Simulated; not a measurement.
BN: geometry relaxation (part 3 of 3)

The same run, continued: BN (R3m, 2 atoms in the cell); DFT PBEsol, scalar-relativistic, plane waves, PAW, no spin polarisation; cutoff 420 eV, 12×12×12 k-mesh, Gaussian smearing of 0.02 eV. The structure derives from a Materials Project entry. The run did not end well. It belongs to a series of runs on one base structure; here: relaxed at -1 GPa.

Geometry of the input (Å; fractional positions):
```
1.2562  0.7253  3.4930
-1.2562  0.7253  3.4930
0.0000  -1.4506  3.4930
B  0.9996  0.9996  0.9996
N  0.3328  0.3328  0.3328
```

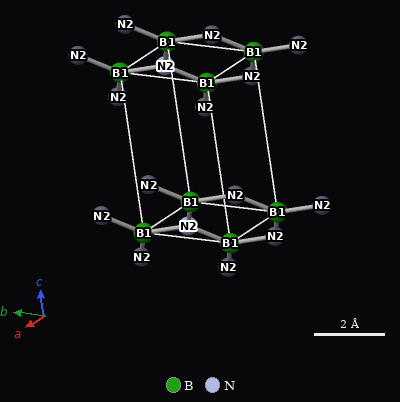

Figure 1. The geometry at step 30 of the log (ball-and-stick view of the reduced cell, seen at an oblique angle; neighbours outside the cell are drawn fainter; atoms are numbered from 1 in the order of the input).

**Trajectory as extended XYZ, continued**
```
2
Lattice="1.2534 0.7236 3.8609 -1.2534 0.7236 3.8609 0.0000 -1.4473 3.8609" Properties=species:S:1:pos:R:3:forces:R:3 step=9 energy=-533.77644 pressure_GPa=-0.80
B     0.0000    0.0000   11.5776    0.0000   0.0000  -0.0004
N     0.0000    0.0000    3.8554    0.0000   0.0000   0.0004
2
Lattice="1.2534 0.7236 4.0030 -1.2534 0.7236 4.0030 0.0000 -1.4473 4.0030" Properties=species:S:1:pos:R:3:forces:R:3 step=10 energy=-533.77097 pressure_GPa=-0.85
B     0.0000    0.0000   12.0039    0.0000   0.0000  -0.0029
N     0.0000    0.0000    3.9974    0.0000   0.0000   0.0029
2
Lattice="1.2535 0.7237 4.1777 -1.2535 0.7237 4.1777 0.0000 -1.4474 4.1777" Properties=species:S:1:pos:R:3:forces:R:3 step=11 energy=-533.76040 pressure_GPa=-1.08
B     0.0000    0.0000   12.5274    0.0000   0.0000   0.0008
N     0.0000    0.0000    4.1720    0.0000   0.0000  -0.0009
2
Lattice="1.2535 0.7237 4.1196 -1.2535 0.7237 4.1196 0.0000 -1.4474 4.1196" Properties=species:S:1:pos:R:3:forces:R:3 step=12 energy=-533.76449 pressure_GPa=-1.00
B     0.0000    0.0000   12.3532    0.0000   0.0000   0.0000
N     0.0000    0.0000    4.1139    0.0000   0.0000   0.0000
2
Lattice="1.2535 0.7237 4.1196 -1.2535 0.7237 4.1196 0.0000 -1.4474 4.1196" Properties=species:S:1:pos:R:3:forces:R:3 step=13 energy=-533.77374 pressure_GPa=-0.80
B     0.0000    0.0000   12.3532    0.0000   0.0000   0.0001
N     0.0000    0.0000    4.1139    0.0000   0.0000  -0.0001
2
Lattice="1.2534 0.7237 4.2682 -1.2534 0.7237 4.2682 0.0000 -1.4474 4.2682" Properties=species:S:1:pos:R:3:forces:R:3 step=14 energy=-533.76878 pressure_GPa=-0.83
B     0.0000    0.0000   12.7990    0.0000   0.0000  -0.0004
N     0.0000    0.0000    4.2624    0.0000   0.0000   0.0004
2
Lattice="1.2535 0.7237 4.4385 -1.2535 0.7237 4.4385 0.0000 -1.4474 4.4385" Properties=species:S:1:pos:R:3:forces:R:3 step=15 energy=-533.75990 pressure_GPa=-0.99
B     0.0000    0.0000   13.3095    0.0000   0.0000   0.0009
N     0.0000    0.0000    4.4325    0.0000   0.0000  -0.0009
2
Lattice="1.2535 0.7237 4.4252 -1.2535 0.7237 4.4252 0.0000 -1.4475 4.4252" Properties=species:S:1:pos:R:3:forces:R:3 step=16 energy=-533.76074 pressure_GPa=-0.99
B     0.0000    0.0000   13.2698    0.0000   0.0000  -0.0003
N     0.0000    0.0000    4.4192    0.0000   0.0000   0.0003
2
Lattice="1.2535 0.7237 4.4252 -1.2535 0.7237 4.4252 0.0000 -1.4475 4.4252" Properties=species:S:1:pos:R:3:forces:R:3 step=17 energy=-533.77156 pressure_GPa=-0.76
B     0.0000    0.0000   13.2698    0.0000   0.0000  -0.0005
N     0.0000    0.0000    4.4192    0.0000   0.0000   0.0005
2
Lattice="1.2535 0.7237 4.5999 -1.2535 0.7237 4.5999 0.0000 -1.4475 4.5999" Properties=species:S:1:pos:R:3:forces:R:3 step=18 energy=-533.76647 pressure_GPa=-0.96
B     0.0000    0.0000   13.7935    0.0000   0.0000  -0.0005
N     0.0000    0.0000    4.5936    0.0000   0.0000   0.0005
2
Lattice="1.2533 0.7236 4.7641 -1.2533 0.7236 4.7641 0.0000 -1.4472 4.7641" Properties=species:S:1:pos:R:3:forces:R:3 step=19 energy=-533.75887 pressure_GPa=-1.16
B     0.0000    0.0000   14.2859    0.0000   0.0000   0.0005
N     0.0000    0.0000    4.7577    0.0000   0.0000  -0.0004
2
Lattice="1.2530 0.7234 4.7151 -1.2530 0.7234 4.7151 0.0000 -1.4468 4.7151" Properties=species:S:1:pos:R:3:forces:R:3 step=20 energy=-533.76167 pressure_GPa=-0.92
B     0.0000    0.0000   14.1388    0.0000   0.0000   0.0000
N     0.0000    0.0000    4.7087    0.0000   0.0000   0.0000
2
Lattice="1.2532 0.7235 4.7114 -1.2532 0.7235 4.7114 0.0000 -1.4470 4.7114" Properties=species:S:1:pos:R:3:forces:R:3 step=21 energy=-533.76178 pressure_GPa=-1.00
B     0.0000    0.0000   14.1277    0.0000   0.0000   0.0000
N     0.0000    0.0000    4.7050    0.0000   0.0000   0.0000
2
Lattice="1.2532 0.7235 4.7114 -1.2532 0.7235 4.7114 0.0000 -1.4470 4.7114" Properties=species:S:1:pos:R:3:forces:R:3 step=22 energy=-533.77046 pressure_GPa=-0.56
B     0.0000    0.0000   14.1277    0.0000   0.0000   0.0001
N     0.0000    0.0000    4.7050    0.0000   0.0000  -0.0001
2
Lattice="1.2534 0.7236 4.8669 -1.2534 0.7236 4.8669 0.0000 -1.4473 4.8669" Properties=species:S:1:pos:R:3:forces:R:3 step=23 energy=-533.76658 pressure_GPa=-0.79
B     0.0000    0.0000   14.5940    0.0000   0.0000   0.0000
N     0.0000    0.0000    4.8603    0.0000   0.0000   0.0001
2
Lattice="1.2533 0.7236 5.0371 -1.2533 0.7236 5.0371 0.0000 -1.4472 5.0371" Properties=species:S:1:pos:R:3:forces:R:3 step=24 energy=-533.75994 pressure_GPa=-1.02
B     0.0000    0.0000   15.1046    0.0000   0.0000   0.0002
N     0.0000    0.0000    5.0303    0.0000   0.0000  -0.0001
2
Lattice="1.2533 0.7236 5.0371 -1.2533 0.7236 5.0371 0.0000 -1.4472 5.0371" Properties=species:S:1:pos:R:3:forces:R:3 step=25 energy=-533.76971 pressure_GPa=-0.56
B     0.0000    0.0000   15.1046    0.0000   0.0000   0.0000
N     0.0000    0.0000    5.0303    0.0000   0.0000   0.0000
2
Lattice="1.2534 0.7237 5.2074 -1.2534 0.7237 5.2074 0.0000 -1.4473 5.2074" Properties=species:S:1:pos:R:3:forces:R:3 step=26 energy=-533.76588 pressure_GPa=-0.65
B     0.0000    0.0000   15.6152    0.0000   0.0000   0.0000
N     0.0000    0.0000    5.2004    0.0000   0.0000   0.0001
2
Lattice="1.2538 0.7239 5.3777 -1.2538 0.7239 5.3777 0.0000 -1.4478 5.3777" Properties=species:S:1:pos:R:3:forces:R:3 step=27 energy=-533.75962 pressure_GPa=-0.88
B     0.0000    0.0000   16.1259    0.0000   0.0000   0.0002
N     0.0000    0.0000    5.3705    0.0000   0.0000  -0.0001
2
Lattice="1.2540 0.7240 5.5479 -1.2540 0.7240 5.5479 0.0000 -1.4479 5.5479" Properties=species:S:1:pos:R:3:forces:R:3 step=28 energy=-533.75008 pressure_GPa=-1.07
B     0.0000    0.0000   16.6361    0.0000   0.0000  -0.0001
N     0.0000    0.0000    5.5404    0.0000   0.0000   0.0002
2
Lattice="1.2539 0.7239 5.5035 -1.2539 0.7239 5.5035 0.0000 -1.4479 5.5035" Properties=species:S:1:pos:R:3:forces:R:3 step=29 energy=-533.75297 pressure_GPa=-1.01
B     0.0000    0.0000   16.5029    0.0000   0.0000   0.0002
N     0.0000    0.0000    5.4960    0.0000   0.0000  -0.0002
2
Lattice="1.2539 0.7239 5.5035 -1.2539 0.7239 5.5035 0.0000 -1.4479 5.5035" Properties=species:S:1:pos:R:3:forces:R:3 step=30 energy=-533.76888 pressure_GPa=-0.72
B     0.0000    0.0000   16.5029    0.0000   0.0000   0.0003
N     0.0000    0.0000    5.4960    0.0000   0.0000  -0.0003
2
Lattice="1.2540 0.7240 5.6737 -1.2540 0.7240 5.6737 0.0000 -1.4479 5.6737" Properties=species:S:1:pos:R:3:forces:R:3 step=31 energy=-533.76557 pressure_GPa=-0.76
B     0.0000    0.0000   17.0136    0.0000   0.0000   0.0005
N     0.0000    0.0000    5.6661    0.0000   0.0000  -0.0004
2
Lattice="1.2540 0.7240 5.8440 -1.2540 0.7240 5.8440 0.0000 -1.4480 5.8440" Properties=species:S:1:pos:R:3:forces:R:3 step=32 energy=-533.76038 pressure_GPa=-0.83
B     0.0000    0.0000   17.5242    0.0000   0.0000  -0.0002
N     0.0000    0.0000    5.8361    0.0000   0.0000   0.0003
2
Lattice="1.2541 0.7240 6.0187 -1.2541 0.7240 6.0187 0.0000 -1.4481 6.0187" Properties=species:S:1:pos:R:3:forces:R:3 step=33 energy=-533.75224 pressure_GPa=-0.97
B     0.0000    0.0000   18.0479    0.0000   0.0000  -0.0007
N     0.0000    0.0000    6.0105    0.0000   0.0000   0.0007
2
Lattice="1.2541 0.7241 6.0510 -1.2541 0.7241 6.0510 0.0000 -1.4481 6.0510" Properties=species:S:1:pos:R:3:forces:R:3 step=34 energy=-533.75035 pressure_GPa=-1.00
B     0.0000    0.0000   18.1448    0.0000   0.0000   0.0003
N     0.0000    0.0000    6.0428    0.0000   0.0000  -0.0003
2
Lattice="1.2541 0.7241 6.0510 -1.2541 0.7241 6.0510 0.0000 -1.4481 6.0510" Properties=species:S:1:pos:R:3:forces:R:3 step=35 energy=-533.76846 pressure_GPa=-0.72
B     0.0000    0.0000   18.1448    0.0000   0.0000   0.0004
N     0.0000    0.0000    6.0428    0.0000   0.0000  -0.0005
2
Lattice="1.2541 0.7241 6.2213 -1.2541 0.7241 6.2213 0.0000 -1.4481 6.2213" Properties=species:S:1:pos:R:3:forces:R:3 step=36 energy=-533.76562 pressure_GPa=-0.74
B     0.0000    0.0000   18.6555    0.0000   0.0000  -0.0024
N     0.0000    0.0000    6.2128    0.0000   0.0000   0.0024
2
Lattice="1.2542 0.7241 6.3916 -1.2542 0.7241 6.3916 0.0000 -1.4482 6.3916" Properties=species:S:1:pos:R:3:forces:R:3 step=37 energy=-533.76124 pressure_GPa=-0.79
B     0.0000    0.0000   19.1660    0.0000   0.0000   0.0022
N     0.0000    0.0000    6.3830    0.0000   0.0000  -0.0023
2
Lattice="1.2558 0.7250 6.5662 -1.2558 0.7250 6.5662 0.0000 -1.4501 6.5662" Properties=species:S:1:pos:R:3:forces:R:3 step=38 energy=-533.75352 pressure_GPa=-1.33
B     0.0000    0.0000   19.6897    0.0000   0.0000   0.0029
N     0.0000    0.0000    6.5574    0.0000   0.0000  -0.0029
2
Lattice="1.2543 0.7242 6.7358 -1.2543 0.7242 6.7358 0.0000 -1.4483 6.7358" Properties=species:S:1:pos:R:3:forces:R:3 step=39 energy=-533.74532 pressure_GPa=-1.02
B     0.0000    0.0000   20.1983    0.0000   0.0000   0.0001
N     0.0000    0.0000    6.7267    0.0000   0.0000   0.0000
2
Lattice="1.2543 0.7242 6.6817 -1.2543 0.7242 6.6817 0.0000 -1.4484 6.6817" Properties=species:S:1:pos:R:3:forces:R:3 step=40 energy=-533.74856 pressure_GPa=-1.00
B     0.0000    0.0000   20.0360    0.0000   0.0000  -0.0004
N     0.0000    0.0000    6.6726    0.0000   0.0000   0.0004
2
Lattice="1.2543 0.7242 6.6817 -1.2543 0.7242 6.6817 0.0000 -1.4484 6.6817" Properties=species:S:1:pos:R:3:forces:R:3 step=41 energy=-533.76817 pressure_GPa=-0.71
B     0.0000    0.0000   20.0360    0.0000   0.0000  -0.0004
N     0.0000    0.0000    6.6726    0.0000   0.0000   0.0004
2
Lattice="1.2543 0.7242 6.8519 -1.2543 0.7242 6.8519 0.0000 -1.4483 6.8519" Properties=species:S:1:pos:R:3:forces:R:3 step=42 energy=-533.76571 pressure_GPa=-0.77
B     0.0000    0.0000   20.5465    0.0000   0.0000  -0.0004
N     0.0000    0.0000    6.8426    0.0000   0.0000   0.0004
2
Lattice="1.2541 0.7240 7.0222 -1.2541 0.7240 7.0222 0.0000 -1.4481 7.0222" Properties=species:S:1:pos:R:3:forces:R:3 step=43 energy=-533.76210 pressure_GPa=-0.83
B     0.0000    0.0000   21.0571    0.0000   0.0000   0.0002
N     0.0000    0.0000    7.0127    0.0000   0.0000  -0.0002
2
Lattice="1.2542 0.7241 7.1968 -1.2542 0.7241 7.1968 0.0000 -1.4482 7.1968" Properties=species:S:1:pos:R:3:forces:R:3 step=44 energy=-533.75658 pressure_GPa=-0.99
B     0.0000    0.0000   21.5808    0.0000   0.0000   0.0001
N     0.0000    0.0000    7.1871    0.0000   0.0000  -0.0001
2
Lattice="1.2539 0.7240 7.3281 -1.2539 0.7240 7.3281 0.0000 -1.4479 7.3281" Properties=species:S:1:pos:R:3:forces:R:3 step=45 energy=-533.75114 pressure_GPa=-1.06
B     0.0000    0.0000   21.9743    0.0000   0.0000   0.0000
N     0.0000    0.0000    7.3182    0.0000   0.0000   0.0000
2
Lattice="1.2539 0.7239 7.2929 -1.2539 0.7239 7.2929 0.0000 -1.4479 7.2929" Properties=species:S:1:pos:R:3:forces:R:3 step=46 energy=-533.75279 pressure_GPa=-1.01
B     0.0000    0.0000   21.8690    0.0000   0.0000   0.0000
N     0.0000    0.0000    7.2831    0.0000   0.0000   0.0000
2
Lattice="1.2539 0.7239 7.2929 -1.2539 0.7239 7.2929 0.0000 -1.4479 7.2929" Properties=species:S:1:pos:R:3:forces:R:3 step=47 energy=-533.76826 pressure_GPa=-0.54
B     0.0000    0.0000   21.8690    0.0000   0.0000   0.0000
N     0.0000    0.0000    7.2831    0.0000   0.0000   0.0000
2
Lattice="1.2542 0.7241 7.4632 -1.2542 0.7241 7.4632 0.0000 -1.4482 7.4632" Properties=species:S:1:pos:R:3:forces:R:3 step=48 energy=-533.76589 pressure_GPa=-0.68
B     0.0000    0.0000   22.3796    0.0000   0.0000   0.0000
N     0.0000    0.0000    7.4531    0.0000   0.0000   0.0000
2
Lattice="1.2544 0.7242 7.6335 -1.2544 0.7242 7.6335 0.0000 -1.4484 7.6335" Properties=species:S:1:pos:R:3:forces:R:3 step=49 energy=-533.76258 pressure_GPa=-0.81
B     0.0000    0.0000   22.8902    0.0000   0.0000   0.0000
N     0.0000    0.0000    7.6232    0.0000   0.0000   0.0000
2
Lattice="1.2543 0.7242 7.8038 -1.2543 0.7242 7.8038 0.0000 -1.4484 7.8038" Properties=species:S:1:pos:R:3:forces:R:3 step=50 energy=-533.75807 pressure_GPa=-0.91
B     0.0000    0.0000   23.4008    0.0000   0.0000   0.0000
N     0.0000    0.0000    7.7933    0.0000   0.0000   0.0000
```

**What the run reported**

| quantity | value |
| --- | --- |
| outcome | not converged |
| space group (tolerance 0.01 Å) | R3m (160) |
| final cell | a = 7.937 Å, b = 7.937 Å, c = 7.937 Å, α = 18.19°, β = 18.19°, γ = 18.19° |
| wall time | 5.6 min |
| peak memory | 0.38 GiB |

**What went wrong**

The run did not converge: “variable-cell relaxation did not converge after 50 `relax_step` rows, as none of its last 10 fresh-basis SCF(s) at a relaxed cell met both thresholds with a finite energy …” Its last values are not results.

Hardware: one thread of Arm Neoverse V1. The host was shared with other jobs. The program was a development build.
